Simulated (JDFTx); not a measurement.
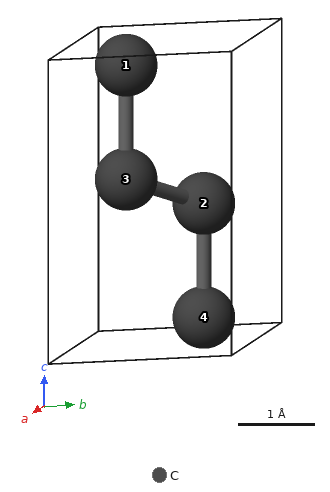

The structure (ball-and-stick view of the cell of the calculation, seen slightly off an axis; atoms are numbered from 1 in the order of the input). Near neighbours in the crystal (not all of them lie inside the picture): C has 4 C at 1.54 Å.

# C: single-point calculation

C (4 atoms in the cell), computed with Kohn-Sham DFT of a periodic cell, GLLB-SC, PseudoDojo-SR-PBE-0.5-standard, no spin polarisation (JDFTx 1.7.0 (patched build)).

The structure derives from an entry of the Crystallography Open Database.

**The program's output**
```
*************** JDFTx 1.7.0 (patched build) ***************

Input parsed successfully to the following command list (including defaults):
[... the input with its defaults ...]

---------- Setting up symmetries ----------

Found 24 point-group symmetries of the bravais lattice
Found 24 space-group symmetries with basis
Applied RMS atom displacement 2.7517e-10 bohrs to make symmetries exact.

---------- Initializing the Grid ----------
R =
[      4.76608     -2.38304            0  ]
[            0      4.12754            0  ]
[            0            0      7.78303  ]
unit cell volume = 153.109
G =
[    1.31831   0.761129         -0  ]
[          0    1.52226          0  ]
[          0         -0   0.807293  ]
Minimum fftbox size, Smin = [  40  40  64  ]
Chosen fftbox size, S = [  40  40  64  ]

---------- Initializing tighter grid for wavefunction operations ----------
R =
[      4.76608     -2.38304            0  ]
[            0      4.12754            0  ]
[            0            0      7.78303  ]
unit cell volume = 153.109
G =
[    1.31831   0.761129         -0  ]
[          0    1.52226          0  ]
[          0         -0   0.807293  ]
Minimum fftbox size, Smin = [  28  28  48  ]
Chosen fftbox size, S = [  28  28  48  ]

---------- Exchange Correlation functional ----------
Initalized GLLB-sc GGA exchange potential.
Initalized PBEsol GGA correlation.

---------- Setting up pseudopotentials ----------
Width of ionic core gaussian charges (only for fluid interactions / plotting) set to 0

Reading pseudopotential file 'pseudo/C.upf':
  'C' pseudopotential, 'PBE' functional
  Generated using ONCVPSP code by D. R. Hamann
  4 valence electrons, 2 orbitals, 4 projectors, 1001 radial grid points, with lMax = 1
    2S    l: 0   occupation:  2.0   eigenvalue: -0.505335
    2P    l: 1   occupation:  2.0   eigenvalue: -0.194238
  WARNING: Ignoring core density because that is not supported by the orbital-dependent functional.
  Core radius for overlap checks: 1.21 bohrs.

Initialized 1 species with 4 total atoms.

Folded 1 k-points by 12x12x7 to 1008 k-points.

---------- Setting up k-points, bands, fillings ----------
Reduced to 76 k-points under symmetry.
Computing the number of bands and number of electrons
Calculating initial fillings.
nElectrons:  16.000000   nBands: 14   nStates: 76

----- Setting up reduced wavefunction bases (one per k-point) -----
average nbasis = 1919.799 , ideal nbasis = 1919.867

---------- Setting up ewald sum ----------
Optimum gaussian width for ewald sums = 1.693950 bohr.
Real space sum over 1089 unit cells with max indices [  5  5  4  ]
Reciprocal space sum over 2873 terms with max indices [  6  6  8  ]

---------- Allocating electronic variables ----------
Initializing wave functions:  linear combination of atomic orbitals
Initializing semi-local functional for LCAO:
Initalized PBE GGA exchange.
Initalized PBE GGA correlation.
C pseudo-atom occupations:   s ( 2 )  p ( 2 )
	FillingsUpdate:  mu: +0.700000000  nElectrons: 16.000000
LCAOMinimize: Iter:   0  Etot: -22.3922576041683143  |grad|_K:  2.356e-04  alpha:  1.000e+00
	FillingsUpdate:  mu: +0.700000000  nElectrons: 16.000000
LCAOMinimize: Iter:   1  Etot: -22.3928434983142353  |grad|_K:  2.564e-06  alpha:  9.610e-01  linmin:  1.089e-01  cgtest: -2.434e-01
	FillingsUpdate:  mu: +0.700000000  nElectrons: 16.000000
LCAOMinimize: Iter:   2  Etot: -22.3928435586966543  |grad|_K:  6.343e-07  alpha:  8.911e-01  linmin:  5.339e-05  cgtest:  2.526e-01
LCAOMinimize: Encountered beta<0, resetting CG.
	FillingsUpdate:  mu: +0.700000000  nElectrons: 16.000000
LCAOMinimize: Iter:   3  Etot: -22.3928435629314393  |grad|_K:  4.832e-09  alpha:  9.585e-01  linmin: -2.821e-03  cgtest:  6.329e-03
LCAOMinimize: Converged (|Delta Etot|<1.000000e-06 for 2 iters).

-------- Electronic minimization -----------
Will mix electronic density at each iteration.
Turning off total energy convergence threshold for potential-only functionals.
SCF: Cycle:  0   Etot~: -22.454248910631030   dEtot~: -9.873e-02   |Residual|: 1.191e-01   |deigs|: 5.086e-02
SCF: Cycle:  1   Etot~: -22.468027555397963   dEtot~: -1.378e-02   |Residual|: 4.326e-02   |deigs|: 5.725e-03
SCF: Cycle:  2   Etot~: -22.465290503146161   dEtot~: +2.737e-03   |Residual|: 2.294e-02   |deigs|: 6.442e-03
SCF: Cycle:  3   Etot~: -22.466099845203281   dEtot~: -8.093e-04   |Residual|: 4.011e-03   |deigs|: 1.828e-03
SCF: Cycle:  4   Etot~: -22.465892684840419   dEtot~: +2.072e-04   |Residual|: 1.083e-03   |deigs|: 1.238e-03
SCF: Cycle:  5   Etot~: -22.466025416580155   dEtot~: -1.327e-04   |Residual|: 5.862e-04   |deigs|: 1.895e-04
SCF: Cycle:  6   Etot~: -22.466004084985475   dEtot~: +2.133e-05   |Residual|: 2.882e-04   |deigs|: 1.240e-04
SCF: Cycle:  7   Etot~: -22.466000913628456   dEtot~: +3.171e-06   |Residual|: 1.243e-04   |deigs|: 3.461e-05
SCF: Cycle:  8   Etot~: -22.466001676592739   dEtot~: -7.630e-07   |Residual|: 9.964e-05   |deigs|: 2.893e-05
SCF: Cycle:  9   Etot~: -22.465999896296033   dEtot~: +1.780e-06   |Residual|: 5.474e-05   |deigs|: 2.964e-05
SCF: Cycle: 10   Etot~: -22.466000344592128   dEtot~: -4.483e-07   |Residual|: 3.171e-05   |deigs|: 3.036e-05
SCF: Cycle: 11   Etot~: -22.466000960983713   dEtot~: -6.164e-07   |Residual|: 3.641e-06   |deigs|: 2.889e-05
SCF: Cycle: 12   Etot~: -22.466000977455071   dEtot~: -1.647e-08   |Residual|: 2.712e-06   |deigs|: 3.028e-05
SCF: Converged (|Residual|<1.000000e-05 for 2 iters).

Setting wave functions to eigenvectors of Hamiltonian
Converging empty states (this may take a while):
EmptyStates: None of the convergence criteria satisfied.
|deigs|: 1.984e-03

# Ionic positions in lattice coordinates:
ion C   0.666666666666667   0.333333333333333   0.937500000000000 1
ion C   0.333333333333333   0.666666666666667   0.437500000000000 1
ion C   0.666666666666667   0.333333333333333   0.562500000000000 1
ion C   0.333333333333333   0.666666666666667   0.062500000000000 1

# Forces in Cartesian coordinates:
force C   0.000000000000000   0.000000000000000   0.000091136117315 1
force C   0.000000000000000   0.000000000000000   0.000091136117315 1
force C   0.000000000000000  -0.000000000000000  -0.000091136117315 1
force C   0.000000000000000  -0.000000000000000  -0.000091136117315 1

# Energy components:
   Eewald =      -25.5367483188565743
       EH =        1.9934278395794816
     Eloc =       -7.6074613201993113
      Enl =       -1.0576696509819428
      Exc =       -7.0846693611772462
       KE =       16.8271198341805253
-------------------------------------
     Etot =      -22.4660009774550709

IonicMinimize: Iter:   0  Etot: -22.466000977455071  |grad|_K:  5.262e-05
IonicMinimize: Converged (|grad|_K<1.000000e-04).

#--- Lowdin population analysis ---
# oxidation-state C +0.017 +0.017 +0.017 +0.017

Dumping 'run.eigStats' ...
	eMin: -0.336177 at state 0 ( [ +0.000000 +0.000000 +0.000000 ] spin 0 )
	HOMO: +0.465852 at state 0 ( [ +0.000000 +0.000000 +0.000000 ] spin 0 )
	mu  : +0.578857
	LUMO: +0.604689 at state 72 ( [ +0.333333 +0.333333 +0.000000 ] spin 0 )
	eMax: +1.025464 at state 16 ( [ +0.000000 +0.333333 +0.000000 ] spin 0 )
	HOMO-LUMO gap: +0.138838
	Optical gap  : +0.182768 at state 0 ( [ +0.000000 +0.000000 +0.000000 ] spin 0 )
WARNING: the last solve of the electrons (or of bands or displaced states from it) ended unconverged.
Done!
```

This output came from the following input.

**The input**
```
lattice Hexagonal 4.7660782589 7.7830260169
coords-type Lattice
ion C      0.6666666667     0.3333333333     0.9375000000 1
ion C      0.3333333333     0.6666666667     0.4375000000 1
ion C      0.6666666667     0.3333333333     0.5625000000 1
ion C      0.3333333333     0.6666666667     0.0625000000 1

ion-species pseudo/C.upf
elec-cutoff 41 328
elec-ex-corr orb-GLLBsc
kpoint-folding 12 12 7
elec-n-bands 14
electronic-SCF nIterations 100 energyDiffThreshold 1e-09 residualThreshold 1e-05
electronic-minimize nIterations 30 energyDiffThreshold 1e-7
converge-empty-states yes
forces-output-coords Cartesian

dump-name run.$VAR
dump End Ecomponents EigStats BandEigs Kpoints Forces
```

Launch command:
```bash
jdftx -c 1 -i C.in -o C.out
```

**Results in brief**

```csv
quantity,value
outcome,converged
space group (tolerance 0.01 Å),P6₃/mmc (194)
electrons treated,16
gap on the k-point mesh,3.78 eV
hardware,"1 thread of Arm Neoverse V1, 24 GiB of memory available, shared host"
wall time,95 s
peak memory,0.11 GiB
```

**Remarks**

Notes on the run: WARNING: Ignoring core density because that is not supported by the orbital-dependent functional; WARNING: the last solve of the electrons (or of bands or displaced states from it) ended unconverged. Points of doubt noted for this run: gap without discontinuity.
